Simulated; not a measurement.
# What a change does: geometry relaxation on Ti

System: Ti (P6/mmm, 3 atoms in the cell).
Method of run 1: DFT PBE, scalar-relativistic, plane waves, PAW, no spin polarisation.

The structure derives from a Materials Project entry. Text and figures count atoms from 1; the logs count them from 0 in places.

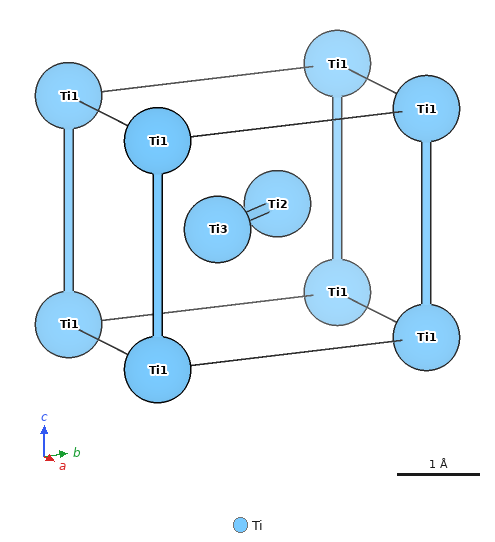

**Figure 1.** The input geometry (ball-and-stick view of the cell of the calculation, seen slightly off an axis; atoms are numbered from 1 in the order of the input).

### Input, run 1
```yaml
crystal:
  lattice:
    - [4.5673748306, 0.0, 0.0]
    - [-2.2836874153, 3.9554626319, 0.0]
    - [0.0, 0.0, 2.82624427]
  atoms:
    - { symbol: Ti, position: [0.0, 0.0, 0.0] }
    - { symbol: Ti, position: [0.33333333, 0.66666667, 0.5] }
    - { symbol: Ti, position: [0.66666667, 0.33333333, 0.5] }
basis:
  ecutwfc: 420
kpoints:
  mp_grid: { grid: [12, 12, 14] }
hamiltonian:
  xc: pbe
scf:
  occupations: { method: gaussian, width: 0.1 }
output:
  forces: true
  stress: true
  eigenvalues: true
relax:
  adjacent_minimum: "off"
  f_tol: 0.005
  max_steps: 80
  cell: { stress_tol: 0.05 }
```

Command:
```bash
dft run input.yaml --threads 1 --pin off --max-ram 2560MiB --backend cpu --events-out ev --progress --plain --runs-dir out
```

Hardware: 1 thread of Intel Xeon @ 2.90GHz (Ice Lake), 192 GiB of memory available, shared host.

### Output, shortened to warnings, some set-up lines, iterations and results (run 1)
```
Basis set: ecut = 420 eV, 975 PW (Γ), exchange–correlation on 64×64×40 points (8 copies of the dense FFT grid, shifted against one another)
Symmetry: 24 space group operations
k-points: 152 of 2016
Initial density: superposition of atomic densities (neutral atoms: chi_scale 0, normalization atom), corrected by the library's trained network
[...]
SCF iter   1: F=—  HF=-7499.034838 eV  |F-HF|=—  |Δ(HF+E_count)|=         —  Δρ=1.09e-2  dr2=8.27e-2  ethr=1.77e-3  ⟨swp⟩=3.9  Hψ=11147  notcnv=0
SCF iter   2: F=—  HF=-7499.026977 eV  |F-HF|=—  |Δ(HF+E_count)|=   7.86e-3  Δρ=6.88e-3  dr2=3.86e-2  ethr=2.30e-4  ⟨swp⟩=1.0  Hψ=4561  notcnv=0
SCF iter   3: F=—  HF=-7499.022784 eV  |F-HF|=—  |Δ(HF+E_count)|=   4.19e-3  Δρ=8.77e-4  dr2=7.76e-4  ethr=1.07e-4  ⟨swp⟩=2.0  Hψ=4273  notcnv=0
SCF iter   4: F=—  HF=-7499.022753 eV  |F-HF|=—  |Δ(HF+E_count)|=   3.17e-5  Δρ=2.72e-4  dr2=7.67e-5  ethr=2.16e-6  ⟨swp⟩=2.0  Hψ=4173  notcnv=0
SCF iter   5: F=—  HF=-7499.022688 eV  |F-HF|=—  |Δ(HF+E_count)|=   6.49e-5  Δρ=6.71e-5  dr2=2.82e-6  ethr=2.13e-7  ⟨swp⟩=1.7  Hψ=3526  notcnv=0
[... 25 lines ...]
SCF iter   6: F=-7499.023671 eV  HF=-7499.023671 eV  |F-HF|=2.73e-12  |Δ(HF+E_count)|=  1.82e-12  Δρ=1.84e-8  dr2=6.21e-14  ethr=1.00e-12  ⟨swp⟩=1.0  Hψ=3344  notcnv=0
SCF iter   7: F=-7499.023671 eV  HF=-7499.023671 eV  |F-HF|=9.09e-13  |Δ(HF+E_count)|=  2.73e-12  Δρ=2.94e-9  dr2=9.27e-15  ethr=1.00e-12  ⟨swp⟩=1.0  Hψ=3344  notcnv=0
SCF iter   8: F=-7499.023671 eV  HF=-7499.023671 eV  |F-HF|=1.82e-12  |Δ(HF+E_count)|=  9.09e-13  Δρ=5.21e-10  dr2=1.51e-16  ethr=1.00e-12  ⟨swp⟩=2.0  Hψ=9350  notcnv=0
SCF 4 converged in 8 iterations: F = -7499.023671 eV  dr2 = 1.51e-16
relax step   4: F+E_penalty+E_count = -7499.02367078 eV  Δ(F+E_penalty+E_count) = -3.686e-5 eV  max|allowed force component| = 2.961e-16 eV/Å  Δτ_max = 0.0000 Å  P = -0.007 …
basis re-selected at this cell: Δ(F+E_penalty+E_count) = -3.686e-5 eV, ΔP = -0.001 GPa vs the last step (what re-selecting the basis moved, of the pressure what is left beyond the Pulay correction that the steps carried, after the strain that the cell walked since its last selection, with what the …
SCF converged after 8 iterations
Free energy (F): -7499.023671 eV
Harris-Foulkes:  -7499.023671 eV  (|F-HF|=1.82e-12)
Internal energy: -7499.010259 eV  (E = F + TS)
E sigma→0 (E₀):  -7499.016965 eV
Entropy (-TS):   -0.013412 eV (-4.471 meV/atom)
Fermi energy:    13.464176 eV
--- Per-component energies (eV) ---
  E_band       = -466.329091
  E_kinetic    = 817.946588
  E_local      = -2426.922528  (includes V_loc(G=0)·N_el)
  E_nonlocal   = 24.467127
  E_hartree    = 998.724312
  E_xc         = -292.673176
  E_vxc        = -366.186785  (∫ρ·V_xc dr)
  E_paw        = -3143.018855  (= ΣΔE_a)
  E_vpaw       = -513.082486  (= ΣTr[D̂ρ^β])
  E_aug_tail   = 0.000368  (compensation charges beyond the density's cutoff)
  E_ewald      = -3477.534095
  E_smearing   = -0.013412  (= −TS)
  E_closure    = 0.000000  (closes the sum)
  Σ components = -7499.023671   (vs F -7499.023671, Δ=0.00e0)
--- Forces (eV/Å), atoms counted from 1 ---
  atom   1  Ti    -0.00000000     0.00000000     0.00000000
  atom   2  Ti     0.00000000    -0.00000000     0.00000000
  atom   3  Ti    -0.00000000     0.00000000     0.00000000
  max |Σ_I F_I| component: 3.70e-17 eV/Å
--- Stress (GPa, compression-positive) ---
        0.009116       0.000000      -0.000000
        0.000000       0.009116      -0.000000
       -0.000000      -0.000000      -0.038060
  P = ⅓ Tr σ = -0.0066 GPa (-0.066 kbar)
--- Relaxed structure (3 steps of the walk, 3 accepted, 1 SCFs on fresh bases) ---
  F+E_penalty+E_count = -7499.02367078 eV   max|allowed force component| = 2.961e-16 eV/Å   (the final SCF, on the basis selected at the relaxed cell)
  cell:  # Å, volume = 51.4391 Å³
    - [4.579536302063263, 0.0, 0.0]
    - [-2.2897681510316317, 3.9659947751398326, 0.0]
    - [0.0, 0.0, 2.8321726461371997]
  atoms:
    - { symbol: Ti, position: [-8.605129680585656e-36, 2.4091596249216207e-36, 0.0] }
    - { symbol: Ti, position: [0.3333333333333333, 0.6666666666666666, 0.49999999999999994] }
[...]
```

The input of run 2 differs as follows (lines with − go, lines with + come):
```diff
+  max_iter: 75
+magnetization:
+  spin_polarized: true
+  initial_magnetization: 40
```

How does run 2 compare with run 1?

The energy is the same within 0.01 meV per atom. With spin allowed, the absolute moment of the cell comes to 0.00 μB. The SCF takes 43 iterations over all geometry steps against 27. On the same kind of shared host run 2 took about 4.7 times as long. The two runs start from different initial densities, which also moves the count.

### Output, shortened to warnings, some set-up lines, iterations and results (run 2)
```
Warning: where an SCF of this run starts from atoms to list the orders of its open shells, Ti (sites 0, 1, 2, from 0) starts with 2.00 μB on its 3d shell, in the place of the 13.33 μB that the deck gives it: its open shells can hold no more by Hund's first rule. To start from spheres of the given moment, type scf.initial_density.shell_occupations: []
WARN: the starting moments were not kept: the SCF closed with an absolute magnetisation of 2.9e-6 μB, where they sum to 40 μB in size (3 sites). That is at most 0.1 of that sum. Measured as dr2_m measures the in/out step, that magnetisation stands 7.6e-13 eV from none, at or under the dr2_threshold of 1.0e-7 eV: it is no larger than a step whose dr2_m would equal this threshold. The system may …
Basis set: ecut = 420 eV, 975 PW (Γ), exchange–correlation on 64×64×40 points (8 copies of the dense FFT grid, shifted against one another)
Symmetry: 24 space group operations
k-points: 152 of 2016
Initial density: superposition of atomic densities (chi_scale 0.1, normalization cell)
[...]
SCF iter   1: F=—  HF=-7497.078806 eV  |F-HF|=—  |Δ(HF+E_count)|=         —  Δρ=8.39e-2 (↑8.39e-2 ↓3.84e-2)  dr2=1.63e0  dr2_m=1.65e0  M=3.492 μB ∫|m|=3.492 μB  β_m=0.30  …
SCF iter   2: F=—  HF=-7497.178461 eV  |F-HF|=—  |Δ(HF+E_count)|=   9.97e-2  Δρ=6.04e-2 (↑6.04e-2 ↓3.37e-2)  dr2=6.85e-1  dr2_m=9.83e-1  M=3.157 μB ∫|m|=3.157 μB  β_m=0.65  …
SCF iter   3: F=—  HF=-7498.512263 eV  |F-HF|=—  |Δ(HF+E_count)|=    1.33e0  Δρ=2.06e-2 (↑2.06e-2 ↓1.68e-2)  dr2=6.00e-2  dr2_m=1.55e-1  M=1.611 μB ∫|m|=1.612 μB  β_m=0.76  …
SCF iter   4: F=—  HF=-7499.046504 eV  |F-HF|=—  |Δ(HF+E_count)|=         —  Δρ=2.22e-2 (↑2.22e-2 ↓1.76e-2)  dr2=5.25e-1  dr2_m=1.24e-1  M=0.234 μB ∫|m|=0.324 μB  β_m=0.76  …
SCF iter   5: F=—  HF=-7499.176136 eV  |F-HF|=—  |Δ(HF+E_count)|=   1.30e-1  Δρ=2.82e-2 (↑2.82e-2 ↓2.72e-2)  dr2=2.93e0  dr2_m=1.57e-2  M=0.130 μB ∫|m|=0.226 μB  β_m=0.40  …
[... 41 lines ...]
SCF iter   4: F=—  HF=-7499.023671 eV  |F-HF|=—  |Δ(HF+E_count)|=   6.04e-8  Δρ=1.92e-7 (↑1.84e-7 ↓1.92e-7)  dr2=3.42e-11  dr2_m=8.29e-12  M=-0.000 μB ∫|m|=0.000 μB  β_m=0.78 …
SCF iter   5: F=—  HF=-7499.023671 eV  |F-HF|=—  |Δ(HF+E_count)|=  2.57e-10  Δρ=1.42e-7 (↑4.22e-8 ↓1.42e-7)  dr2=1.91e-11  dr2_m=2.35e-12  M=-0.000 μB ∫|m|=0.000 μB  β_m=0.71 …
SCF iter   6: F=-7499.023671 eV  HF=-7499.023671 eV  |F-HF|=1.82e-12  |Δ(HF+E_count)|=  3.18e-11  Δρ=4.50e-8 (↑4.50e-8 ↓3.06e-8)  dr2=1.89e-12  dr2_m=2.41e-13  M=-0.000 μB …
SCF 4 converged in 6 iterations: F = -7499.023671 eV  dr2 = 1.89e-12
relax step   4: F+E_penalty+E_count = -7499.02367078 eV  Δ(F+E_penalty+E_count) = -3.687e-5 eV  max|allowed force component| = 1.480e-16 eV/Å  Δτ_max = 0.0000 Å  P = -0.007 …
basis re-selected at this cell: Δ(F+E_penalty+E_count) = -3.687e-5 eV, ΔP = -0.001 GPa vs the last step (what re-selecting the basis moved, of the pressure what is left beyond the Pulay correction that the steps carried, after the strain that the cell walked since its last selection, with what the …
SCF converged after 6 iterations
Magnetization: -0.0000 μB (18.0000 up, 18.0000 down)
Absolute magnetization: 0.0000 μB (∫|ρ↑−ρ↓|, with the PAW one-centre terms)
Spin contamination: 0.0000 ħ² per cell (⟨S²⟩ above its minimum at these occupations)
Per-site moments (μB) at R_I (Å): [(2.4687356767150195e-6, 1.1682711018584182), (-1.5309492447310887e-6, 1.0906483621267913), (-1.5309492447509455e-6, 1.0906483621267913)]
Free energy (F): -7499.023671 eV
Harris-Foulkes:  -7499.023671 eV  (|F-HF|=1.82e-12)
Internal energy: -7499.010259 eV  (E = F + TS)
E sigma→0 (E₀):  -7499.016965 eV
Entropy (-TS):   -0.013412 eV (-4.471 meV/atom)
Fermi energy:    13.464184 eV
--- Per-component energies (eV) ---
  E_band       = -466.328787
  E_kinetic    = 817.946619
  E_local      = -2426.921723  (includes V_loc(G=0)·N_el)
  E_nonlocal   = 24.467120
  E_hartree    = 998.724033
  E_xc         = -292.673190
  E_vxc        = -366.186803  (∫ρ·V_xc dr)
  E_paw        = -3143.018854  (= ΣΔE_a)
  E_vpaw       = -513.082491  (= ΣTr[D̂ρ^β])
  E_aug_tail   = 0.000368  (compensation charges beyond the density's cutoff)
  E_ewald      = -3477.534632
  E_smearing   = -0.013412  (= −TS)
  E_closure    = -0.000000  (closes the sum)
  Σ components = -7499.023671   (vs F -7499.023671, Δ=0.00e0)
--- Forces (eV/Å), atoms counted from 1 ---
  atom   1  Ti     0.00000000    -0.00000000     0.00000000
  atom   2  Ti     0.00000000     0.00000000     0.00000000
  atom   3  Ti    -0.00000000    -0.00000000     0.00000000
  max |Σ_I F_I| component: 1.85e-17 eV/Å
--- Stress (GPa, compression-positive) ---
        0.009172       0.000000       0.000000
        0.000000       0.009172       0.000000
        0.000000       0.000000      -0.038017
  P = ⅓ Tr σ = -0.0066 GPa (-0.066 kbar)
--- Relaxed structure (3 steps of the walk, 3 accepted, 1 SCFs on fresh bases) ---
  F+E_penalty+E_count = -7499.02367078 eV   max|allowed force component| = 1.480e-16 eV/Å   (the final SCF, on the basis selected at the relaxed cell)
  cell:  # Å, volume = 51.4391 Å³
[...]
```

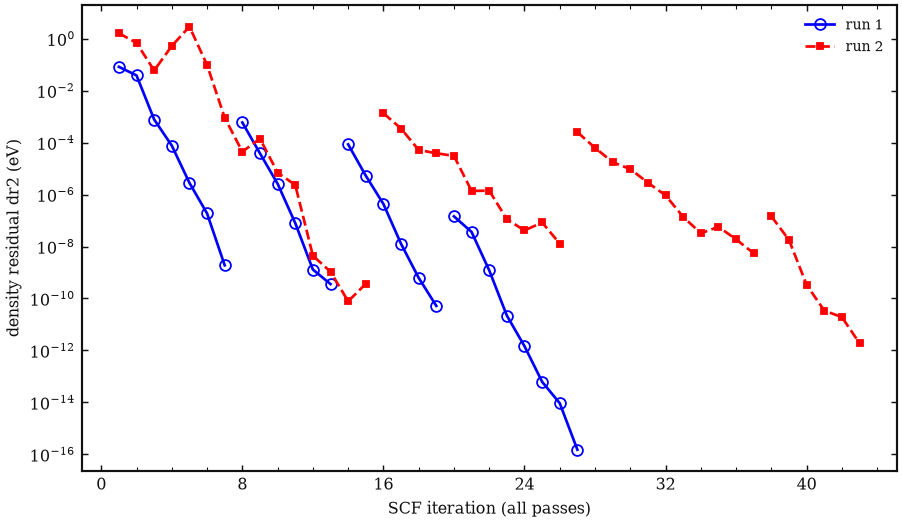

**Figure 2.** Convergence of the two runs: density residual dr2 against the SCF iteration. A break in a curve parts two SCF passes. Run 1 takes 27 iterations in all, and run 2 takes 43.

### The two runs side by side

| quantity | run 1 | run 2 |
| --- | --- | --- |
| outcome | converged | converged |
| free energy per atom (eV) | −2499.6746 | −2499.6746 |
| energy per atom, smearing taken to zero (eV) | −2499.6723 | −2499.6723 |
| gap on the mesh (eV) | 0.00 | 0.00 |
| pressure (GPa) | −0.01 | −0.01 |
| largest force (eV/Å) | 0.000 | 0.000 |
| SCF iterations | 27 | 43 |
| irreducible k-points | 152 | 152 |
| net moment of the cell (μB) | – | 0.00 |
| absolute moment of the cell (μB) | – | 0.00 |
| wall time (shared host) | 36 s | 2.8 min |

For run 2: The input was spoiled on purpose: a spin that needn't suit the system (`magnetization`). It hardly changed the energy here: the run converged to that of the sound run within 1 meV per atom. Warnings: starting moments were lost or changed.
